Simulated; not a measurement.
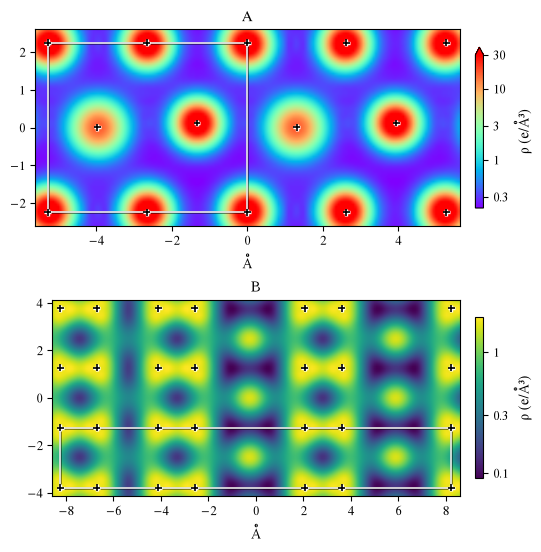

The valence electron density of 2 systems, each on a plane through atoms (crosses mark nuclei in the plane).

Computed with an electronic-structure code, DFT PBE, scalar-relativistic, plane waves, PAW.

System 1: Ni₃Sn, the (100) plane of the conventional cell. Space group Pmmn; a cell that goes back to a database of computed crystals (as listed there, or changed since), not necessarily the ambient phase; computed pressure about 7 GPa in this cell; computed without spin polarisation.

```
Ni Sn
1.0
     4.22470    0.00000    0.00000
     0.00000    5.27822    0.00000
     0.00000    0.00000    4.49737
Ni Sn
6 2
Direct
  0.50000 0.74815 0.83105
  0.50000 0.25185 0.83105
  0.00000 0.75185 0.16895
  0.00000 0.24815 0.16895
  0.00000 0.50000 0.69570
  0.50000 0.00000 0.30430
  0.50000 0.50000 0.32969
  0.00000 0.00000 0.67031
```

System 2: C, the (11̄0) plane of the conventional cell. Space group P6₃/mmc.

```
C
1.0
     2.52210    0.00000    0.00000
    -1.26105    2.18420    0.00000
     0.00000    0.00000   16.47430
C
16
Direct
  0.00000 0.00000 0.04672
  0.00000 0.00000 0.54672
  0.00000 0.00000 0.45328
  0.00000 0.00000 0.95328
  0.33333 0.66667 0.07786
  0.66667 0.33333 0.57786
  0.33333 0.66667 0.42214
  0.66667 0.33333 0.92214
  0.33333 0.66667 0.17123
  0.66667 0.33333 0.67123
  0.33333 0.66667 0.32877
  0.66667 0.33333 0.82877
  0.33333 0.66667 0.79743
  0.66667 0.33333 0.29743
  0.33333 0.66667 0.70257
  0.66667 0.33333 0.20257
```

Question: Match each panel to its system.

Answer: Panel A is system 1, Ni₃Sn: the plane holds Ni and Sn. Ni–Ni (2.51 Å): the density is about 0.31 e/Å³ at the midpoint. Panel B is system 2, C: the plane holds C. C–C (1.54 Å): ρ at the midpoint is about 1.6 e/Å³.

Wall time of the runs: PBE relaxation (16 atoms), 25 s on 4 threads of Intel Xeon at 2.5 GHz (Skylake/Cascade Lake); PBE single point (8 atoms), 43 s on 2 threads of Intel Xeon at 2.7 GHz. Launch command of the longer: `dft run input.yaml --threads 2 --pin off --max-ram 5120MiB --backend cpu --events-out ev --progress --plain --runs-dir out`. Each time covers all that its run computed. The hosts were shared, and the program was a development build.
